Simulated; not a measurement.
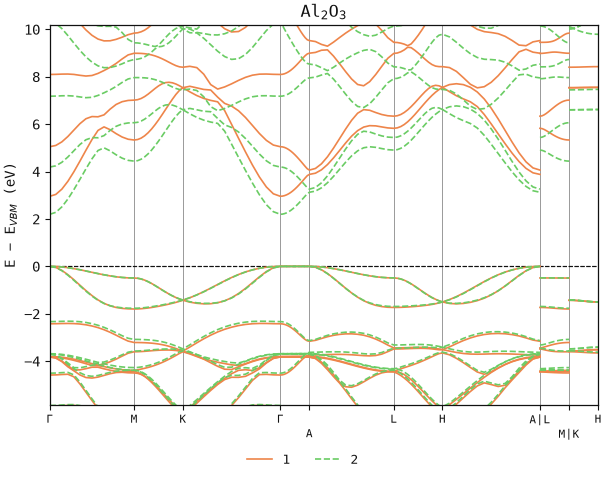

Band structures of Al₂O₃, space group P-3m1, 5 atoms in the cell (a = 3.017 Å, c = 7.575 Å (hexagonal axes)), by two methods on the same cell. Each is counted from its own valence-band top.

### Which curve is which? The methods: LDA, r2SCAN.

1 is r2SCAN; 2 is LDA. r2SCAN gives a gap of 2.96 eV along the path and LDA gives a gap of 2.20 eV along the path.

Settings. r2SCAN: built-in PAW, no spin polarisation, no spin-orbit coupling, 7×7×3 k mesh, 500 eV cutoff, Fermi-Dirac smearing of 0.05 eV. LDA: built-in PAW, no spin polarisation, no spin-orbit coupling, 7×7×3 k mesh, 420 eV cutoff, Fermi-Dirac smearing of 0.05 eV.

Bands are joined in order of energy. The cell is at −8 GPa in LDA and −6 GPa in r2SCAN. The PAW data sets were made with another functional. LDA, GGA and most meta-GGA functionals understate gaps. The usual form of Al2O3 is corundum.

Wall-clock times with 5 atoms in the input: LDA band structure, 1.9 s; r2SCAN band structure, 2.5 s. They ran on 2 threads of Intel Xeon 6975P-C (Granite Rapids). The times give a sense of scale, and aren't a controlled comparison. The hosts were shared, and the program was a development build.
